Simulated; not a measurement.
A periodic structure is given below.

```
B N Cl H
1.0
     7.51931    0.00000    0.00000
    -3.75966    6.51192    0.00000
     0.00000    0.00000   21.30842
B N Cl H
18 18 1 1
Cartesian
  1.2532 0.7235 7.2502
  0.0000 2.8942 7.2502
  -1.2532 5.0648 7.2502
  3.7597 0.7235 7.2502
  2.5064 2.8942 7.2502
  1.2532 5.0648 7.2502
  6.2661 0.7235 7.2502
  5.0129 2.8942 7.2502
  3.7597 5.0648 7.2502
  0.0343 1.4246 10.6039
  -1.2240 3.6046 10.6098
  -2.4728 5.7720 10.6017
  2.5411 1.4309 10.6024
  1.2932 3.6049 10.6031
  0.0343 5.7729 10.6046
  5.0466 1.4307 10.6047
  3.7939 3.6024 10.6014
  2.5414 5.7719 10.6002
  0.0000 1.4471 7.2502
  -1.2532 3.6177 7.2502
  -2.5064 5.7884 7.2502
  2.5064 1.4471 7.2502
  1.2532 3.6177 7.2502
  0.0000 5.7884 7.2502
  5.0129 1.4471 7.2502
  3.7597 3.6177 7.2502
  2.5064 5.7884 7.2502
  1.2874 0.7072 10.5969
  0.0346 2.8780 10.6378
  -1.2191 5.0488 10.6034
  3.7939 0.7075 10.6044
  2.5409 2.8783 10.5961
  1.2877 5.0489 10.5983
  6.3004 0.7073 10.5991
  5.0471 2.8783 10.6034
  3.7939 5.0488 10.6002
  0.3765 2.7204 14.0583
  0.1666 2.8169 12.7787
```

Question: What would you see if this were drawn?

Answer: The material is B18HN18Cl. Content of the cell: 18 B, 1 H, 18 N, 1 Cl (Z = 1). The B atoms are each bonded to three N in a trigonal planar arrangement at 1.44 to 1.45 Å. N is coordinated by three B in a trigonal planar arrangement at 1.44 to 1.45 Å. Cl is linked to one H at 1.30 Å. The coordination shell of H holds one Cl at 1.30 Å.

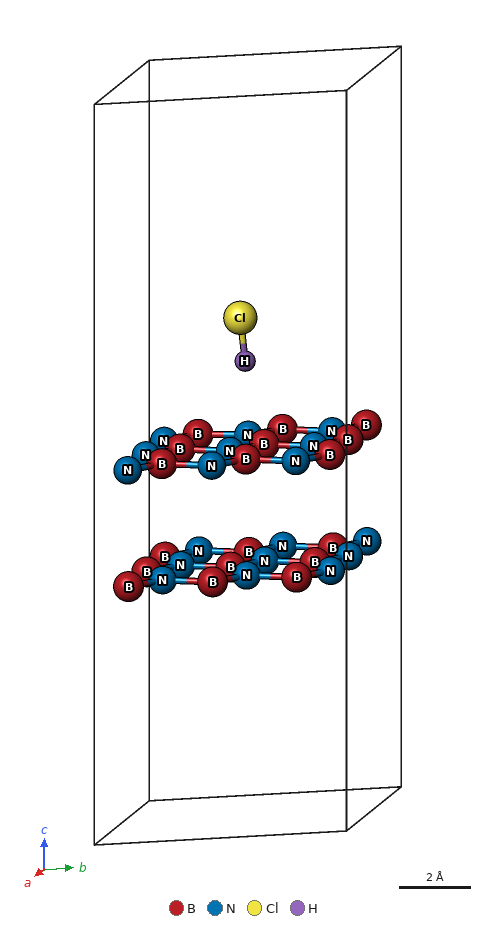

The figure gives a ball-and-stick picture of the atoms, viewed slightly off an axis. Atoms at the boundary of the simulation cell (the box) are drawn once for each face, edge or corner they touch.

The initial geometry was a structure as deposited in the Crystallography Open Database, from which, or from its relaxed cell, a slab was cut and an adsorbate added. The atoms were relaxed in a fixed cell with DFT PBE+D3(BJ), scalar-relativistic, plane waves, PAW, but for 18 held in place.

Run time: the PBE+D3(BJ) relaxation behind this (38 atoms in its input) took 2.8 min on 4 threads of AMD EPYC 9R45 (Zen 5), with a peak memory of 2.6 GiB. Launch command: `dft run input.yaml --threads 4 --pin off --max-ram 10240MiB --backend cpu --events-out ev --progress --plain --runs-dir out`. The host was shared, so the time is rough. The program was a development build.
